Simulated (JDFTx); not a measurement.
# Nd: 7 runs along one coordinate

System: Nd (Fm-3m, 1 atom in the cell).
Method: Kohn-Sham DFT of a periodic cell, PBE, PseudoDojo-SR-PBE-0.4-3plus, no spin polarisation (JDFTx 1.7.0 (patched build)).

The 7 runs differ only in the geometry, by an even scaling of the cell at fixed fractional positions. The structure derives from a Materials Project entry.

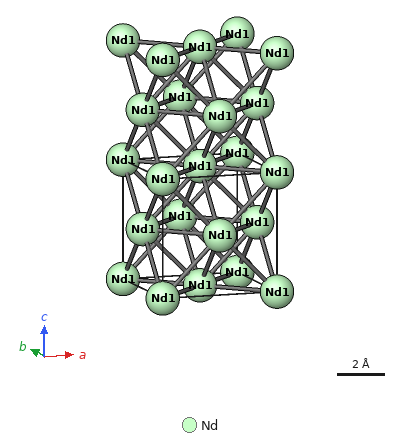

Figure 1. The structure of run 4 (ball-and-stick view of the cell 4 times as large as that of the calculation, set on its symmetry axes, repeated 1 × 1 × 2, seen slightly off an axis; atoms are numbered from 1 in the order of the input).

### Input of run 4
```
lattice \
    0.0000000000     4.9225862284     4.9225862284 \
    4.9225862284     0.0000000000     4.9225862284 \
    4.9225862284     4.9225862284     0.0000000000
coords-type Lattice
ion Nd     0.0000000000     0.0000000000     0.0000000000 1

ion-species pseudo/Nd.upf
elec-cutoff 25
elec-ex-corr gga-PBE
kpoint-folding 9 9 9
elec-smearing Fermi 0.0018374661
elec-n-bands 11
electronic-SCF nIterations 100 energyDiffThreshold 1e-09
electronic-minimize nIterations 30 energyDiffThreshold 1e-7
forces-output-coords Cartesian

dump-name run.$VAR
dump End Ecomponents EigStats BandEigs Kpoints Forces Stress ElecDensity Dtot KEdensity
```

Command:
```bash
jdftx -c 1 -i Nd.in -o Nd.out
```

Lattice vectors (Å) and fractional positions of run 4:
```
   0.000000    2.604920    2.604920
   2.604920    0.000000    2.604920
   2.604920    2.604920    0.000000
Nd  0.000000  0.000000  0.000000
```

Run 6 differs from it as follows:
```diff
-    0.0000000000     4.9225862284     4.9225862284 \
-    4.9225862284     0.0000000000     4.9225862284 \
-    4.9225862284     4.9225862284     0.0000000000
+    0.0000000000     4.9873645284     4.9873645284 \
+    4.9873645284     0.0000000000     4.9873645284 \
+    4.9873645284     4.9873645284     0.0000000000
```

### Results, with one run withheld

| run | volume per atom (Å³) | free energy per atom, from the lowest run given (meV) | pressure (GPa) |
| --- | --- | --- | --- |
| 1 | 33.231 | 14.16 | 2.29 |
| 2 | 33.938 | 5.94 | 1.43 |
| 3 | 34.645 | 1.32 | 0.66 |
| 4 | 35.352 | 0.00 | −0.06 |
| 5 | 36.059 | 1.71 | −0.72 |
| 6 | 36.766 | ? | ? |
| 7 | 37.473 | 13.25 | −1.87 |

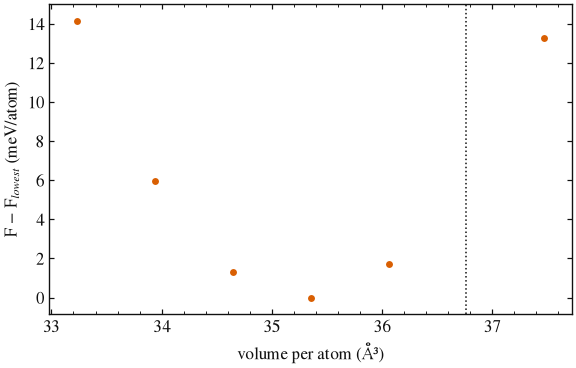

Figure 2. Free energy per atom of the runs given; the dotted line marks run 6.

What should run 6 give?

A cubic polynomial in V^(−2/3) (the Birch–Murnaghan form), fitted to the 6 runs given, misses them by under 0.01 meV per atom. With x = V^(−2/3) − 0.09333 Å⁻², it reads F = 0.14462 + 780.19 x + 9.8521e+05 x² − 3.8679e+06 x³ (meV per atom). At run 6 it gives 6.20 meV per atom, and the run itself gives 6.21. The slope of the fit gives a pressure −dF/dV of −1.32 GPa there, and the run prints −1.32 GPa. The fit has its minimum at 35.296 Å³ per atom, where V d²F/dV² gives 34.5 GPa: the bulk modulus at this level, since symmetry fixes the shape and the positions.

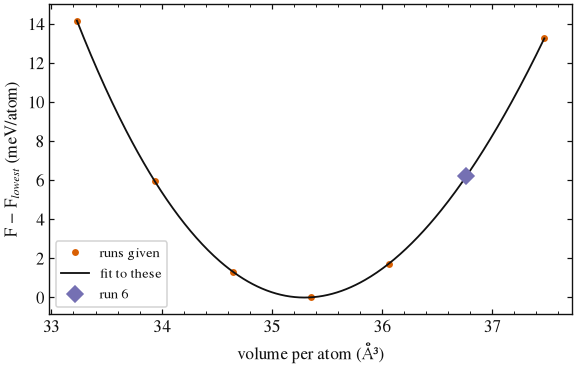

Figure 3. The fit and the withheld run.

### Some lines of the output (run 6)
```
[...]
unit cell volume = 248.109
     Etot =      -34.4067730332227981
        F =      -34.4072901436057847
	HOMO-LUMO gap: +0.001088
	Optical gap  : +0.006475 at state 31 ( [ +0.111111 +0.333333 -0.222222 ] spin 0 )
```

Notes: Points of doubt noted for this run: f electrons in core.

Cost: 7 timed runs behind this (PBE equation of state) took 12 to 13 s of wall time each (median 13 s), on one thread of Arm Neoverse V1. The hosts were shared, so the times are rough.
